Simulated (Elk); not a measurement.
**CrIr3: single-point calculation (part 2 of 2)**

Continued. System: CrIr3 (Pm-3m, 4 atoms in the cell). Method: DFT, PBE, all-electron APW+lo, Dirac cores, scalar-relativistic bands, spin-polarised (Elk 11.2.3 (patched build)); R·Gmax 7.5, 8×8×8 k-mesh, collinear spins. The structure derives from a Materials Project entry. It belongs to a series of runs on one base structure; here: magnetic structure factors without spin-orbit coupling, Elk.

Geometry of the input (Å; fractional positions):
```
3.8141  0.0000  0.0000
0.0000  3.8141  0.0000
0.0000  0.0000  3.8141
Cr 0.0000  0.0000  0.0000
Ir 0.0000  0.5000  0.5000
Ir 0.5000  0.5000  0.0000
Ir 0.5000  0.0000  0.5000
```

## INFO.OUT, continued
```
Moments :
 interstitial                :  -0.4243925514
 muffin-tins
  species : 1 (Cr)
   atom 1                    :  -0.6902227042
  species : 2 (Ir)
   atom 1                    :   0.7171678154
   atom 2                    :   0.7171678154
   atom 3                    :   0.7171678154
 total in muffin-tins        :    1.461280742
 total moment                :    1.036888190

┌─────────────────┐
│ Loop number : 2 │
└─────────────────┘

Energies :
 Fermi                       :     0.38093875947185
 sum of occupied eigenvalues :     -33492.941498758
 electron kinetic            :      62111.119407578
 core electron kinetic       :      59725.533955530
 Coulomb                     :     -115639.35943402
 Coulomb potential           :     -94125.628220734
 nuclear-nuclear             :     -5499.8950491875
 electron-nuclear            :     -126286.98842367
 Hartree                     :      16147.524038837
 Madelung                    :     -68576.545323651
 xc potential                :     -1478.2847305417
 xc effective B-field        :    -0.43450496780003E-01
 external B-field            :      0.0000000000000
 exchange                    :     -1080.0267727530
 correlation                 :     -15.331655449018
 electron entropic           :    -0.31392576145832E-03
 total energy                :     -54623.598768567
 (external B-field energy excluded from total)

Charges :
 core                        :    154.0000000
 valence                     :    101.0000000
 interstitial                :    9.032580428
 muffin-tins (core leakage)
  species : 1 (Cr)
   atom 1                    :    19.64340348     ( -0.7298793410E-06)
  species : 2 (Ir)
   atom 1                    :    75.44133870     (  0.2529107976E-02)
   atom 2                    :    75.44133870     (  0.2529107976E-02)
   atom 3                    :    75.44133870     (  0.2529107976E-02)
 total in muffin-tins        :    245.9674196
 total calculated charge     :    254.9915728
 total charge                :    255.0000000
 error                       :   0.8427207950E-02

Moments :
 interstitial                :  -0.4188287044
 muffin-tins
  species : 1 (Cr)
   atom 1                    :  -0.7747935613
  species : 2 (Ir)
   atom 1                    :   0.7362809283
   atom 2                    :   0.7362809283
   atom 3                    :   0.7362809283
 total in muffin-tins        :    1.434049224
 total moment                :    1.015220519

RMS change in Kohn-Sham potential (target) :    3.488897233     (  0.1000000000E-05)
Absolute change in total energy (target)   :    2.363664736     (  0.1000000000E-04)

[... loops left out ...]

┌──────────────────┐
│ Loop number : 26 │
└──────────────────┘

Energies :
 Fermi                       :     0.51546876080556
 sum of occupied eigenvalues :     -33462.422613286
 electron kinetic            :      62126.139489587
 core electron kinetic       :      59727.749605974
 Coulomb                     :     -115655.03347939
 Coulomb potential           :     -94154.320922725
 nuclear-nuclear             :     -5499.8950491875
 electron-nuclear            :     -126289.80080911
 Hartree                     :      16134.662378901
 Madelung                    :     -68577.873018029
 xc potential                :     -1434.1828361048
 xc effective B-field        :    -0.58315537702699E-01
 external B-field            :      0.0000000000000
 exchange                    :     -1081.0941649286
 correlation                 :     -15.317001665629
 electron entropic           :    -0.79752456596483E-03
 total energy                :     -54625.305953924
 (external B-field energy excluded from total)

Charges :
 core                        :    154.0000000
 valence                     :    101.0000000
 interstitial                :    8.487825493
 muffin-tins (core leakage)
  species : 1 (Cr)
   atom 1                    :    21.76722749     ( -0.7300122977E-06)
  species : 2 (Ir)
   atom 1                    :    74.91498234     (  0.2338193557E-02)
   atom 2                    :    74.91498234     (  0.2338193557E-02)
   atom 3                    :    74.91498234     (  0.2338193557E-02)
 total in muffin-tins        :    246.5121745
 total calculated charge     :    254.9920919
 total charge                :    255.0000000
 error                       :   0.7908120469E-02

Moments :
 interstitial                :  -0.1462653256
 muffin-tins
  species : 1 (Cr)
   atom 1                    :   -1.590918914
  species : 2 (Ir)
   atom 1                    :   0.1728313651
   atom 2                    :   0.1728313651
   atom 3                    :   0.1728313651
 total in muffin-tins        :   -1.072424819
 total moment                :   -1.218690144

RMS change in Kohn-Sham potential (target) :   0.2080089579E-06 (  0.1000000000E-05)
Absolute change in total energy (target)   :   0.7289512723E-05 (  0.1000000000E-04)

Convergence targets achieved

┌──────────────────┐
│ Loop number : 27 │
└──────────────────┘

Energies :
 Fermi                       :     0.51546891219105
 sum of occupied eigenvalues :     -33462.422622797
 electron kinetic            :      62126.139480473
 core electron kinetic       :      59727.749600859
 Coulomb                     :     -115655.03347928
 Coulomb potential           :     -94154.320928909
 nuclear-nuclear             :     -5499.8950491875
 electron-nuclear            :     -126289.80080151
 Hartree                     :      16134.662371420
 Madelung                    :     -68577.873014821
 xc potential                :     -1434.1828310714
 xc effective B-field        :    -0.58314571313190E-01
 external B-field            :      0.0000000000000
 exchange                    :     -1081.0941641605
 correlation                 :     -15.317001729178
 electron entropic           :    -0.79751680520610E-03
 total energy                :     -54625.305962209
 (external B-field energy excluded from total)

Charges :
 core                        :    154.0000000
 valence                     :    101.0000000
 interstitial                :    8.487825818
 muffin-tins (core leakage)
  species : 1 (Cr)
   atom 1                    :    21.76722748     ( -0.7300118519E-06)
  species : 2 (Ir)
   atom 1                    :    74.91498223     (  0.2338193540E-02)
   atom 2                    :    74.91498223     (  0.2338193540E-02)
   atom 3                    :    74.91498223     (  0.2338193540E-02)
 total in muffin-tins        :    246.5121742
 total calculated charge     :    254.9920919
 total charge                :    255.0000000
 error                       :   0.7908120090E-02

Moments :
 interstitial                :  -0.1462694570
 muffin-tins
  species : 1 (Cr)
   atom 1                    :   -1.590905018
  species : 2 (Ir)
   atom 1                    :   0.1728329535
   atom 2                    :   0.1728329535
   atom 3                    :   0.1728329535
 total in muffin-tins        :   -1.072406158
 total moment                :   -1.218675615

┌──────────────────────────────┐
│ Self-consistent loop stopped │
└──────────────────────────────┘

Warning : core states of species 2 leak from the muffin-tin :   0.2338193540E-02

Wrote STATE.OUT
```

## File EVALCORE.OUT
```
Species :    1 (Cr), atom :    1
 n =  1, l =  0, k =  1 :   -215.4916003
 n =  2, l =  0, k =  1 :   -23.94739248
 n =  2, l =  1, k =  1 :   -20.24559994
 n =  2, l =  1, k =  2 :   -19.92794415

Species :    2 (Ir), atom :    1
 n =  1, l =  0, k =  1 :   -2793.066314
 n =  2, l =  0, k =  1 :   -487.6604805
 n =  2, l =  1, k =  1 :   -467.0512409
 n =  2, l =  1, k =  2 :   -407.2286111
 n =  3, l =  0, k =  1 :   -113.5171641
 n =  3, l =  1, k =  1 :   -104.2985274
 n =  3, l =  1, k =  2 :   -91.19856795
 n =  3, l =  2, k =  2 :   -75.83486111
 n =  3, l =  2, k =  3 :   -73.00440932
 n =  4, l =  0, k =  1 :   -23.66326024
 n =  4, l =  1, k =  1 :   -19.77518064
 n =  4, l =  1, k =  2 :   -16.67685443
 n =  4, l =  2, k =  2 :   -10.31110640
 n =  4, l =  2, k =  3 :   -9.736004382
 n =  5, l =  0, k =  1 :   -2.884379035

Species :    2 (Ir), atom :    2
 n =  1, l =  0, k =  1 :   -2793.066314
 n =  2, l =  0, k =  1 :   -487.6604805
 n =  2, l =  1, k =  1 :   -467.0512409
 n =  2, l =  1, k =  2 :   -407.2286111
 n =  3, l =  0, k =  1 :   -113.5171641
 n =  3, l =  1, k =  1 :   -104.2985274
 n =  3, l =  1, k =  2 :   -91.19856795
 n =  3, l =  2, k =  2 :   -75.83486111
 n =  3, l =  2, k =  3 :   -73.00440932
 n =  4, l =  0, k =  1 :   -23.66326024
 n =  4, l =  1, k =  1 :   -19.77518064
 n =  4, l =  1, k =  2 :   -16.67685443
 n =  4, l =  2, k =  2 :   -10.31110640
 n =  4, l =  2, k =  3 :   -9.736004382
 n =  5, l =  0, k =  1 :   -2.884379035

Species :    2 (Ir), atom :    3
 n =  1, l =  0, k =  1 :   -2793.066314
 n =  2, l =  0, k =  1 :   -487.6604805
 n =  2, l =  1, k =  1 :   -467.0512409
 n =  2, l =  1, k =  2 :   -407.2286111
 n =  3, l =  0, k =  1 :   -113.5171641
 n =  3, l =  1, k =  1 :   -104.2985274
 n =  3, l =  1, k =  2 :   -91.19856795
 n =  3, l =  2, k =  2 :   -75.83486111
 n =  3, l =  2, k =  3 :   -73.00440932
 n =  4, l =  0, k =  1 :   -23.66326024
 n =  4, l =  1, k =  1 :   -19.77518064
 n =  4, l =  1, k =  2 :   -16.67685443
 n =  4, l =  2, k =  2 :   -10.31110640
 n =  4, l =  2, k =  3 :   -9.736004382
 n =  5, l =  0, k =  1 :   -2.884379035
```

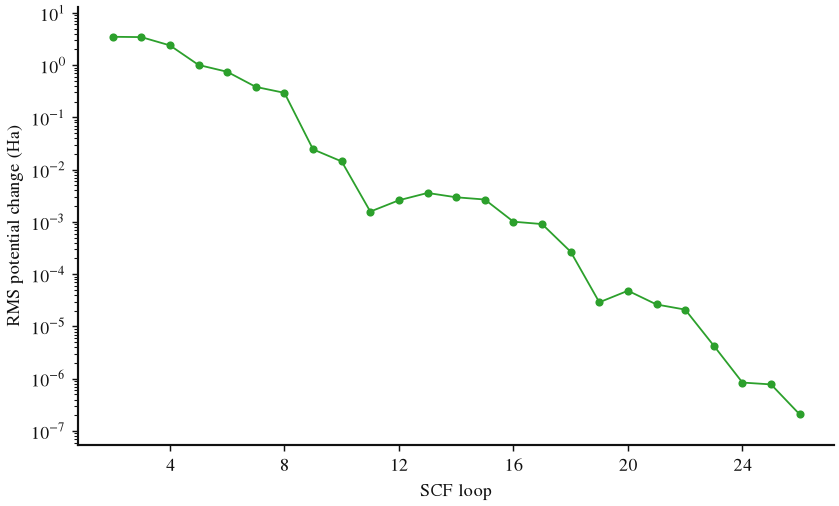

*Convergence of the self-consistent field: RMS potential change against the SCF loop.*

The residual falls almost steadily, with no more than small rises.

## Results in brief

```tsv
quantity	value
outcome	converged
space group (tolerance 0.01 Å)	Pm-3m (221)
total energy	−54625.305962 hartree
Fermi energy	0.515469 hartree
hardware	2 threads of Arm Neoverse V2, 24 GiB of memory available, shared host
wall time	4.3 min (CPU time 8.3 min)
peak memory	0.2 GiB
```

## Remarks

The electronic state found may not be the lowest one. The program warns: core states of species 2 leak from the muffin-tin. Spin–orbit coupling is left out, which matters for Ir.
